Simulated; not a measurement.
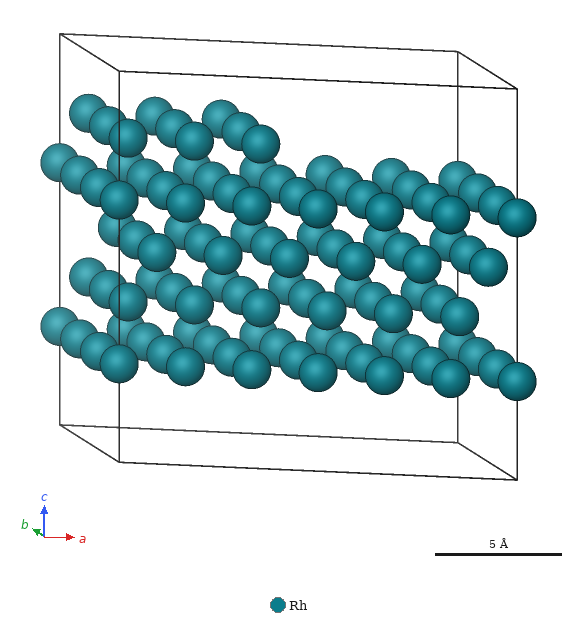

Fig. 1: The structure as given in the input (spheres-only view of the 1 × 3 repeat of the cell, with the vacuum cut short, seen slightly off an axis). An atom can appear more than once, as a periodic image.

## Geometry relaxation, with input and output: Rh (part 1 of 3)

System: Rh (slab, 27 atoms in the cell).
Method: DFT PBE, scalar-relativistic, plane waves, PAW, no spin polarisation.

The structure derives from an entry of the Crystallography Open Database. The input holds or restrains some coordinates. It belongs to a series of runs on one base structure; here: stripe over 3 of 6 cells, two steps.

Output:
```
Engine: dft, x86_64-unknown-linux-gnu
Pseudopotentials: kind: paw
Pseudopotential: Rh, paw, valence charge 17, recommended cutoff 420 eV (normal), Rh.paw
Functional definition: PBE
  parameter kappa = 0.804
  parameter beta = 0.06672455060314922
  exchange = pbe_x(kappa = kappa, mu = beta*pi^2/3)
  correlation = pbe_c(beta = beta)
Crystal: 27 atoms, lattice volume = 794.411 Å³
Basis set: ecut = 420 eV, 15575 PW (Γ), exchange–correlation on 240×40×288 points (8 copies of the dense FFT grid, shifted against one another)
Bands: 276, of which v1, the nominal top of the filled ones, is band 230 counted from 1 (229 counted from 0)
Symmetry: 2 space group operations
Space group: Pm (ITA 6), of the structure as read, at distance tolerance 9.3e-5 Å
k-points: 11 of 24 (time reversal used)
Non-local potential: Rh, projectors of the file, l = 0: 3, l = 1: 2, l = 2: 2, l = 3: 1
PAW form: soft (Blöchl's): semilocal exchange-correlation on the pseudo side does not see the compensation charge
PAW one-centre angular grid: Rh, 590 points (default); XC on 64 Gauss nodes
Initial density: superposition of atomic densities (neutral atoms: chi_scale 0, normalization atom), corrected by the library's trained network
Initial wavefunctions: pseudopotential atomic-orbital guess
Functional: x = pbe(κ = 0.804, μ = 0.2195149727645171), c = pbe(β = 0.06672455060314922)
SCF iter   1: F=—  HF=-172867.268962 eV  |F-HF|=—  |Δ(HF+E_count)|=         —  Δρ=9.68e-3  dr2=9.54e0  ethr=1.77e-3  p=0.095 e·Å  D=2.16e-2 V/Å  ΔV_dip=-0.45 eV  dr2_dipole=6.17e0  V_vac-E_F(+/−)=4.62/5.07 eV  ⟨swp⟩=7.5  Hψ=13066  notcnv=0  defer=88
efield: sawtooth ramp at fractional position 0.7641 (placed from the atoms, in the widest stretch of the axis that holds none; the zero of the levels goes with the place), width 0.0400; the density the first Hamiltonian is built on has a dipole p = 0.095 e·Å; the dipole correction subtracts the counter field D = 2.16e-2 V/Å, which shifts the + side's vacuum level by -0.45 eV against the − side's; the planar-averaged density in the ramp window peaks in size at 2.6e-4 e/Å³
preconditioner: auto → LDOS  [metal: Δε(μ)=0.004 eV  Ē_g=5.288 eV  σ=0.100 eV  W_gap=0.02  n_scr=176 (ndim 8)  ℏωp=20.5 eV  f_vac=0.463  D(μ)=41.00/eV (n_scr^D=394)  β→1.0]
SCF iter   2: F=—  HF=-172867.201558 eV  |F-HF|=—  |Δ(HF+E_count)|=   6.74e-2  Δρ=3.76e-3  dr2=3.90e-1  ethr=1.77e-3  p=0.066 e·Å  D=1.50e-2 V/Å  ΔV_dip=-0.31 eV  dr2_dipole=1.76e-1  V_vac-E_F(+/−)=4.85/5.16 eV  ⟨swp⟩=1.0  Hψ=3498  notcnv=0  defer=129
SCF iter   3: F=—  HF=-172867.201424 eV  |F-HF|=—  |Δ(HF+E_count)|=   1.34e-4  Δρ=1.29e-3  dr2=2.72e-2  ethr=8.49e-5  p=0.072 e·Å  D=1.64e-2 V/Å  ΔV_dip=-0.34 eV  dr2_dipole=1.12e-2  V_vac-E_F(+/−)=4.83/5.17 eV  ⟨swp⟩=2.1  Hψ=3290  notcnv=0  defer=167
SCF iter   4: F=—  HF=-172867.198867 eV  |F-HF|=—  |Δ(HF+E_count)|=   2.56e-3  Δρ=3.37e-4  dr2=2.86e-3  ethr=5.92e-6  p=0.070 e·Å  D=1.59e-2 V/Å  ΔV_dip=-0.33 eV  dr2_dipole=1.13e-3  V_vac-E_F(+/−)=4.84/5.17 eV  ⟨swp⟩=2.0  Hψ=4031  notcnv=0  defer=167
SCF iter   5: F=—  HF=-172867.200030 eV  |F-HF|=—  |Δ(HF+E_count)|=   1.16e-3  Δρ=1.39e-4  dr2=3.63e-4  ethr=6.24e-7  p=0.069 e·Å  D=1.58e-2 V/Å  ΔV_dip=-0.33 eV  dr2_dipole=7.70e-6  V_vac-E_F(+/−)=4.84/5.17 eV  ⟨swp⟩=1.6  Hψ=3513  notcnv=0  defer=167
SCF iter   6: F=—  HF=-172867.200070 eV  |F-HF|=—  |Δ(HF+E_count)|=   4.04e-5  Δρ=5.05e-5  dr2=5.14e-5  ethr=7.91e-8  p=0.069 e·Å  D=1.58e-2 V/Å  ΔV_dip=-0.33 eV  dr2_dipole=3.72e-6  V_vac-E_F(+/−)=4.84/5.17 eV  ⟨swp⟩=2.0  Hψ=3246  notcnv=0  defer=167
SCF iter   7: F=-172867.200082 eV  HF=-172867.200082 eV  |F-HF|=6.16e-8  |Δ(HF+E_count)|=   1.19e-5  Δρ=1.27e-5  dr2=2.40e-6  ethr=2.18e-9  p=0.069 e·Å  D=1.58e-2 V/Å  ΔV_dip=-0.33 eV  dr2_dipole=4.08e-7  V_vac-E_F(+/−)=4.84/5.17 eV  ⟨swp⟩=22.6  Hψ=29565  notcnv=0
SCF 1 converged in 7 iterations: F = -172867.200082 eV  dr2 = 2.40e-6
  greatest PAW one-centre occupation: 1.000 electrons in one spin orbital (limit 2), on the Rh atom at site 5 (counted from 0), in its partial waves of l = 0
relax step   1: F+E_penalty+E_count = -172867.20008197 eV  Δ(F+E_penalty+E_count) = +0.000e0 eV  max|allowed force component| = 7.934e-1 eV/Å  Δτ_max = 0.0000 Å  (7 SCF iters, dr2 threshold 1.00e-5 eV, accepted)
Initial density: handed on by an earlier stage of this run
Initial wavefunctions: those handed on with the density
iter 1 solved again at ethr=2.07e-3 eV; its pass at ethr=3.10e-3 eV (dr2=9.50e0 eV) is discarded
SCF iter   1: F=—  HF=-172867.558810 eV  |F-HF|=—  |Δ(HF+E_count)|=         —  Δρ=1.58e-2  dr2=8.24e0  ethr=2.07e-3  p=0.069 e·Å  D=1.58e-2 V/Å  ΔV_dip=-0.33 eV  dr2_dipole=3.74e0  V_vac-E_F(+/−)=4.82/5.14 eV  ⟨swp⟩=1.2  Hψ=9477  notcnv=0  defer=259
efield: sawtooth ramp at fractional position 0.7641 (handed on by an earlier solve), width 0.0400; the density the first Hamiltonian is built on has a dipole p = 0.069 e·Å; the dipole correction subtracts the counter field D = 1.58e-2 V/Å, which shifts the + side's vacuum level by -0.33 eV against the − side's; the planar-averaged density in the ramp window peaks in size at 8.7e-6 e/Å³
preconditioner: auto → LDOS  [metal: Δε(μ)=0.004 eV  Ē_g=5.368 eV  σ=0.100 eV  W_gap=0.02  n_scr=176 (ndim 8)  ℏωp=20.5 eV  f_vac=0.470  D(μ)=41.67/eV (n_scr^D=426)  β→1.0]
SCF iter   2: F=—  HF=-172867.408959 eV  |F-HF|=—  |Δ(HF+E_count)|=   1.50e-1  Δρ=6.47e-3  dr2=2.50e-1  ethr=1.80e-3  p=0.066 e·Å  D=1.50e-2 V/Å  ΔV_dip=-0.31 eV  dr2_dipole=3.99e-2  V_vac-E_F(+/−)=4.85/5.16 eV  ⟨swp⟩=2.1  Hψ=2980  notcnv=0  defer=260
SCF iter   3: F=—  HF=-172867.404216 eV  |F-HF|=—  |Δ(HF+E_count)|=   4.74e-3  Δρ=4.11e-3  dr2=1.37e-1  ethr=5.44e-5  p=0.081 e·Å  D=1.85e-2 V/Å  ΔV_dip=-0.39 eV  dr2_dipole=1.58e-3  V_vac-E_F(+/−)=4.78/5.17 eV  ⟨swp⟩=3.0  Hψ=6650  notcnv=0  defer=262
SCF iter   4: F=—  HF=-172867.377664 eV  |F-HF|=—  |Δ(HF+E_count)|=   2.66e-2  Δρ=7.93e-4  dr2=8.40e-3  ethr=2.99e-5  p=0.073 e·Å  D=1.66e-2 V/Å  ΔV_dip=-0.35 eV  dr2_dipole=4.75e-6  V_vac-E_F(+/−)=4.82/5.17 eV  ⟨swp⟩=2.0  Hψ=5113  notcnv=0  defer=262
SCF iter   5: F=—  HF=-172867.378359 eV  |F-HF|=—  |Δ(HF+E_count)|=   6.95e-4  Δρ=3.70e-4  dr2=2.44e-3  ethr=1.83e-6  p=0.072 e·Å  D=1.63e-2 V/Å  ΔV_dip=-0.34 eV  dr2_dipole=1.83e-4  V_vac-E_F(+/−)=4.83/5.17 eV  ⟨swp⟩=3.0  Hψ=5147  notcnv=0  defer=262
SCF iter   6: F=—  HF=-172867.378754 eV  |F-HF|=—  |Δ(HF+E_count)|=   3.95e-4  Δρ=1.75e-4  dr2=4.71e-4  ethr=5.31e-7  p=0.071 e·Å  D=1.62e-2 V/Å  ΔV_dip=-0.34 eV  dr2_dipole=1.87e-6  V_vac-E_F(+/−)=4.83/5.17 eV  ⟨swp⟩=1.8  Hψ=3640  notcnv=0  defer=262
SCF iter   7: F=—  HF=-172867.378854 eV  |F-HF|=—  |Δ(HF+E_count)|=   1.00e-4  Δρ=4.38e-5  dr2=2.82e-5  ethr=8.57e-9  p=0.070 e·Å  D=1.60e-2 V/Å  ΔV_dip=-0.33 eV  dr2_dipole=1.54e-7  V_vac-E_F(+/−)=4.83/5.17 eV  ⟨swp⟩=21.5  Hψ=32527  notcnv=0
SCF iter   8: F=-172867.378864 eV  HF=-172867.378862 eV  |F-HF|=2.10e-6  |Δ(HF+E_count)|=   7.73e-6  Δρ=1.50e-5  dr2=2.66e-6  ethr=6.15e-9  p=0.070 e·Å  D=1.59e-2 V/Å  ΔV_dip=-0.33 eV  dr2_dipole=1.08e-8  V_vac-E_F(+/−)=4.84/5.17 eV  ⟨swp⟩=13.6  Hψ=26473  notcnv=0
SCF 2 converged in 8 iterations: F = -172867.378864 eV  dr2 = 2.66e-6
  greatest PAW one-centre occupation: 1.000 electrons in one spin orbital (limit 2), on the Rh atom at site 20 (counted from 0), in its partial waves of l = 0
relax step   2: F+E_penalty+E_count = -172867.37886405 eV  Δ(F+E_penalty+E_count) = -1.788e-1 eV  max|allowed force component| = 3.982e-1 eV/Å  Δτ_max = 0.1948 Å  (8 SCF iters, dr2 threshold 3.93e-5 eV, accepted)
SCF iter   1: F=—  HF=-172867.405464 eV  |F-HF|=—  |Δ(HF+E_count)|=         —  Δρ=2.78e-3  dr2=7.96e-2  ethr=8.71e-4  p=0.070 e·Å  D=1.59e-2 V/Å  ΔV_dip=-0.33 eV  dr2_dipole=7.06e-3  V_vac-E_F(+/−)=4.84/5.17 eV  ⟨swp⟩=2.3  Hψ=4065  notcnv=0  defer=263
efield: sawtooth ramp at fractional position 0.7641 (handed on by an earlier solve), width 0.0400; the density the first Hamiltonian is built on has a dipole p = 0.070 e·Å; the dipole correction subtracts the counter field D = 1.59e-2 V/Å, which shifts the + side's vacuum level by -0.33 eV against the − side's; the planar-averaged density in the ramp window peaks in size at 8.4e-6 e/Å³
preconditioner: auto → LDOS  [metal: Δε(μ)=0.007 eV  Ē_g=5.359 eV  σ=0.100 eV  W_gap=0.04  n_scr=176 (ndim 8)  ℏωp=20.5 eV  f_vac=0.470  D(μ)=41.11/eV (n_scr^D=394)  β→1.0]
SCF iter   2: F=—  HF=-172867.403520 eV  |F-HF|=—  |Δ(HF+E_count)|=   1.94e-3  Δρ=1.14e-3  dr2=1.09e-2  ethr=1.73e-5  p=0.069 e·Å  D=1.57e-2 V/Å  ΔV_dip=-0.33 eV  dr2_dipole=2.86e-3  V_vac-E_F(+/−)=4.84/5.17 eV  ⟨swp⟩=2.0  Hψ=5010  notcnv=0  defer=263
SCF iter   3: F=—  HF=-172867.403074 eV  |F-HF|=—  |Δ(HF+E_count)|=   4.46e-4  Δρ=5.91e-4  dr2=3.53e-3  ethr=2.38e-6  p=0.069 e·Å  D=1.58e-2 V/Å  ΔV_dip=-0.33 eV  dr2_dipole=6.23e-5  V_vac-E_F(+/−)=4.84/5.16 eV  ⟨swp⟩=2.2  Hψ=4663  notcnv=0  defer=263
SCF iter   4: F=—  HF=-172867.403615 eV  |F-HF|=—  |Δ(HF+E_count)|=   5.40e-4  Δρ=2.30e-4  dr2=5.80e-4  ethr=7.70e-7  p=0.069 e·Å  D=1.57e-2 V/Å  ΔV_dip=-0.33 eV  dr2_dipole=7.25e-6  V_vac-E_F(+/−)=4.84/5.17 eV  ⟨swp⟩=2.6  Hψ=4363  notcnv=0  defer=263
SCF iter   5: F=—  HF=-172867.403552 eV  |F-HF|=—  |Δ(HF+E_count)|=   6.30e-5  Δρ=7.20e-5  dr2=8.48e-5  ethr=1.26e-7  p=0.069 e·Å  D=1.57e-2 V/Å  ΔV_dip=-0.33 eV  dr2_dipole=3.41e-6  V_vac-E_F(+/−)=4.84/5.17 eV  ⟨swp⟩=2.1  Hψ=4208  notcnv=0  defer=263
SCF iter   6: F=—  HF=-172867.403557 eV  |F-HF|=—  |Δ(HF+E_count)|=   5.70e-6  Δρ=3.38e-5  dr2=1.74e-5  ethr=1.85e-8  p=0.069 e·Å  D=1.58e-2 V/Å  ΔV_dip=-0.33 eV  dr2_dipole=1.50e-7  V_vac-E_F(+/−)=4.84/5.17 eV  ⟨swp⟩=2.1  Hψ=4119  notcnv=0  defer=263
SCF iter   7: F=-172867.403563 eV  HF=-172867.403563 eV  |F-HF|=6.50e-7  |Δ(HF+E_count)|=   6.14e-6  Δρ=7.12e-6  dr2=1.06e-6  ethr=2.16e-9  p=0.069 e·Å  D=1.58e-2 V/Å  ΔV_dip=-0.33 eV  dr2_dipole=1.93e-7  V_vac-E_F(+/−)=4.84/5.17 eV  ⟨swp⟩=21.0  Hψ=28300  notcnv=0
SCF 3 converged in 7 iterations: F = -172867.403563 eV  dr2 = 1.06e-6
relax step   3: F+E_penalty+E_count = -172867.40356269 eV  Δ(F+E_penalty+E_count) = -2.470e-2 eV  max|allowed force component| = 4.390e-2 eV/Å  Δτ_max = 0.0350 Å  (7 SCF iters, dr2 threshold 9.91e-6 eV, accepted)
SCF iter   1: F=—  HF=-172867.403516 eV  |F-HF|=—  |Δ(HF+E_count)|=         —  Δρ=5.54e-4  dr2=6.96e-3  ethr=8.70e-6  p=0.069 e·Å  D=1.58e-2 V/Å  ΔV_dip=-0.33 eV  dr2_dipole=3.66e-3  V_vac-E_F(+/−)=4.84/5.17 eV  ⟨swp⟩=2.0  Hψ=5009  notcnv=0  defer=225
efield: sawtooth ramp at fractional position 0.7641 (handed on by an earlier solve), width 0.0400; the density the first Hamiltonian is built on has a dipole p = 0.069 e·Å; the dipole correction subtracts the counter field D = 1.58e-2 V/Å, which shifts the + side's vacuum level by -0.33 eV against the − side's; the planar-averaged density in the ramp window peaks in size at 8.4e-6 e/Å³
preconditioner: auto → LDOS  [metal: Δε(μ)=0.008 eV  Ē_g=5.354 eV  σ=0.100 eV  W_gap=0.05  n_scr=176 (ndim 8)  ℏωp=20.5 eV  f_vac=0.469  D(μ)=41.18/eV (n_scr^D=394)  β→1.0]
SCF iter   2: F=—  HF=-172867.403360 eV  |F-HF|=—  |Δ(HF+E_count)|=   1.56e-4  Δρ=2.36e-4  dr2=4.31e-4  ethr=1.52e-6  p=0.069 e·Å  D=1.57e-2 V/Å  ΔV_dip=-0.33 eV  dr2_dipole=9.40e-5  V_vac-E_F(+/−)=4.84/5.17 eV  ⟨swp⟩=1.3  Hψ=3510  notcnv=0  defer=234
SCF iter   3: F=—  HF=-172867.403349 eV  |F-HF|=—  |Δ(HF+E_count)|=   1.05e-5  Δρ=1.50e-4  dr2=2.87e-4  ethr=9.39e-8  p=0.069 e·Å  D=1.56e-2 V/Å  ΔV_dip=-0.33 eV  dr2_dipole=6.32e-5  V_vac-E_F(+/−)=4.84/5.17 eV  ⟨swp⟩=3.0  Hψ=6377  notcnv=0  defer=234
SCF iter   4: F=—  HF=-172867.403312 eV  |F-HF|=—  |Δ(HF+E_count)|=   3.71e-5  Δρ=2.19e-5  dr2=1.12e-5  ethr=6.24e-8  p=0.069 e·Å  D=1.57e-2 V/Å  ΔV_dip=-0.33 eV  dr2_dipole=1.01e-6  V_vac-E_F(+/−)=4.84/5.17 eV  ⟨swp⟩=2.0  Hψ=4531  notcnv=0  defer=234
SCF iter   5: F=—  HF=-172867.404272 eV  |F-HF|=—  |Δ(HF+E_count)|=   9.60e-4  Δρ=8.69e-6  dr2=1.15e-6  ethr=2.44e-9  p=0.069 e·Å  D=1.57e-2 V/Å  ΔV_dip=-0.33 eV  dr2_dipole=2.75e-8  V_vac-E_F(+/−)=4.84/5.17 eV  ⟨swp⟩=3.4  Hψ=5198  notcnv=0  defer=234
SCF iter   6: F=—  HF=-172867.404273 eV  |F-HF|=—  |Δ(HF+E_count)|=   1.46e-6  Δρ=3.18e-6  dr2=1.53e-7  ethr=2.51e-10  p=0.069 e·Å  D=1.57e-2 V/Å  ΔV_dip=-0.33 eV  dr2_dipole=7.33e-10  V_vac-E_F(+/−)=4.84/5.17 eV  ⟨swp⟩=2.0  Hψ=3885  notcnv=0  defer=234
SCF iter   7: F=-172867.404273 eV  HF=-172867.404273 eV  |F-HF|=1.54e-9  |Δ(HF+E_count)|=   1.53e-7  Δρ=8.97e-7  dr2=9.09e-9  ethr=2.18e-11  p=0.069 e·Å  D=1.57e-2 V/Å  ΔV_dip=-0.33 eV  dr2_dipole=1.64e-10  V_vac-E_F(+/−)=4.84/5.17 eV  ⟨swp⟩=16.1  Hψ=23014  notcnv=0
SCF 4 converged in 7 iterations: F = -172867.404273 eV  dr2 = 9.09e-9
relax step   4: F+E_penalty+E_count = -172867.40427349 eV  Δ(F+E_penalty+E_count) = -7.108e-4 eV  max|allowed force component| = 1.319e-2 eV/Å  Δτ_max = 0.0074 Å  (7 SCF iters, accepted)
```

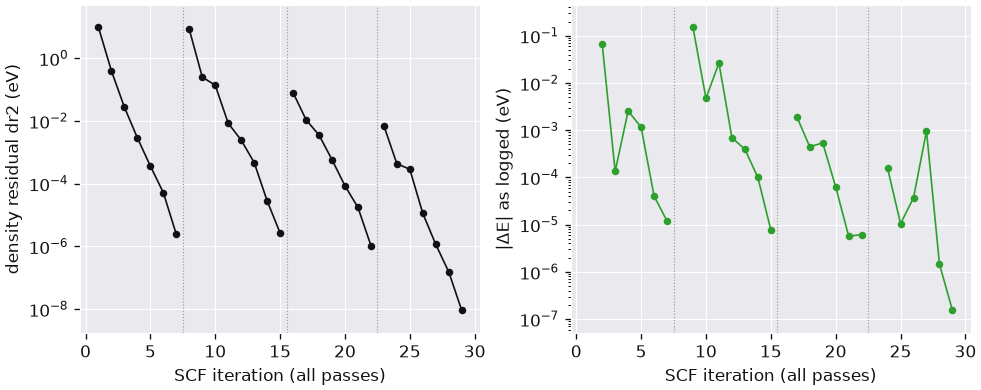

Fig. 2: Convergence of the self-consistent field: density residual dr2 and size of the energy change against the SCF iteration. The dotted lines part the SCF passes of the relaxation: geometry steps, rejected trials and re-solves on a re-selected basis. The passes take 7, 8, 7 and 7 iterations.

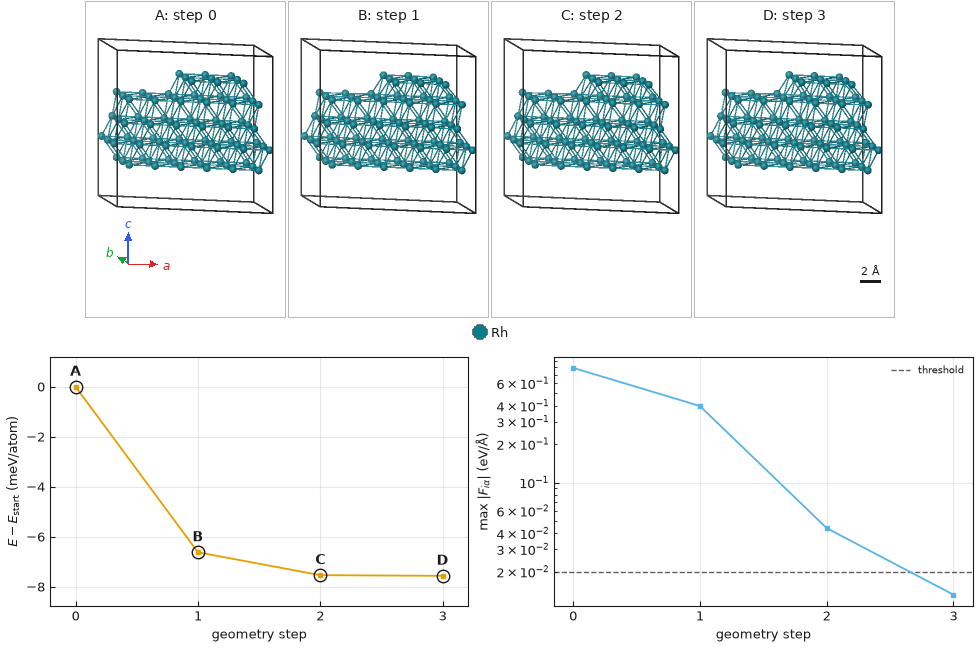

Fig. 3: Frames of the restrained relaxation (ball-and-stick view of the 1 × 3 repeat of the cell, with the vacuum cut short (origin shifted), seen slightly off an axis) above the curves, on which the letters mark them (the first geometry is step 0 here and step 1 in the log).

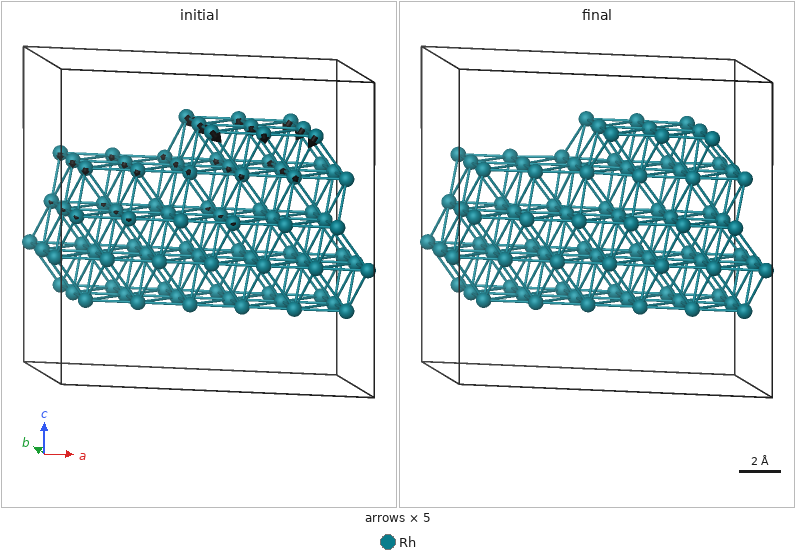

Fig. 4: Before (left) and after (right) the restrained relaxation, at one scale (ball-and-stick view of the 1 × 3 repeat of the cell, with the vacuum cut short (origin shifted), seen slightly off an axis). The black arrows give the displacements, magnified 5 times. Over 3 geometry steps the energy falls by 7.6 meV per atom. The largest force component left free by the constraints goes from 0.79 to 0.013 eV/Å. The atom that moves furthest is Rh25 (0.16 Å). The cell stays as it was. Among the contacts that change: Rh20–Rh25 2.708 → 2.588 Å, Rh21–Rh27 2.708 → 2.622 Å, Rh25–Rh26 2.708 → 2.634 Å, Rh3–Rh19 2.708 → 2.774 Å. (Atoms are counted from 1 in the order of the input.)

A run of the PBE relaxation behind this (27 atoms in its input) needed 2.4 min of wall time on 4 threads of AMD EPYC 9R45 (Zen 5), with a peak memory of 4.8 GiB. The command was `dft run input.yaml --threads 4 --pin off --max-ram 11264MiB --backend cpu --events-out ev --progress --plain --runs-dir out`. The host was shared, and the program was a development build.
